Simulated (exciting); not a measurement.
System: AlB2-type NbB2, space group P6/mmm, 3 atoms in the cell.

```xyz
3
Lattice="3.0860 0.0000 0.0000 -1.5430 2.6726 0.0000 0.0000 0.0000 3.3060" Properties=species:S:1:pos:R:3 pbc="T T T"
Nb    0.0000    0.0000    0.0000
B     1.5430    0.8909    1.6530
B     0.0000    1.7817    1.6530
```

Computed with exciting sodium: PBE, all-electron LAPW+lo, shipped species files, valence relativity iora*, no spin polarisation, no spin-orbit coupling, 10×10×8 k mesh, Fermi-Dirac smearing of 0.05 eV.

What does the calculation give for the electronic structure? The path is Γ–M–K–Γ–A–L–H–A|L–M|K–H.

A metal: bands cross the Fermi level along this path. At L the nearest levels lie 3.37 eV below and 2.20 eV above the Fermi level. The density of states at the Fermi level is about 0.97 per eV and cell (mean within 0.25 eV), or 0.32 per atom. By projected weight, the states within 0.3 eV of the Fermi level are Nb d (82 %) and B p (15 %).

Bands are joined in order of energy, so crossings between the computed points show as kinks or gaps.

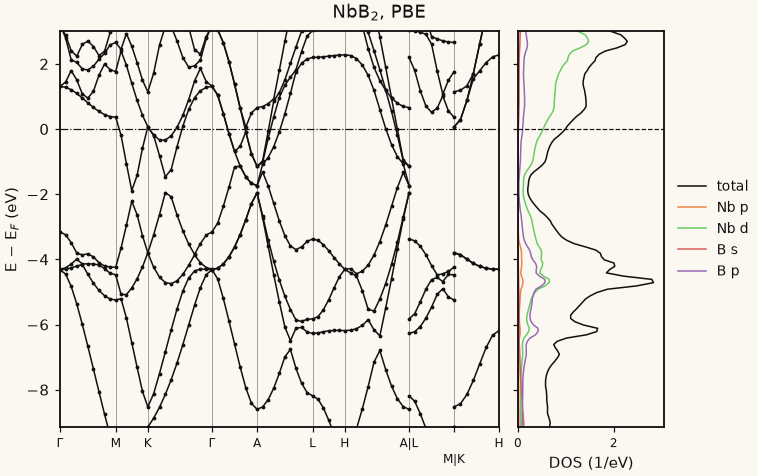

Band structure and density of states. Energies are counted from the Fermi level. The partial curves are projected inside the muffin-tin spheres; the rest of the total lies in parts that aren't drawn and between the spheres.

Timing: the PBE band structure behind this (3 atoms in its input) took 8.1 min of wall time on one thread of Arm Neoverse V1. Launch command: `OMP_NUM_THREADS=1 exciting_smp`. The host was shared, so the time is rough.
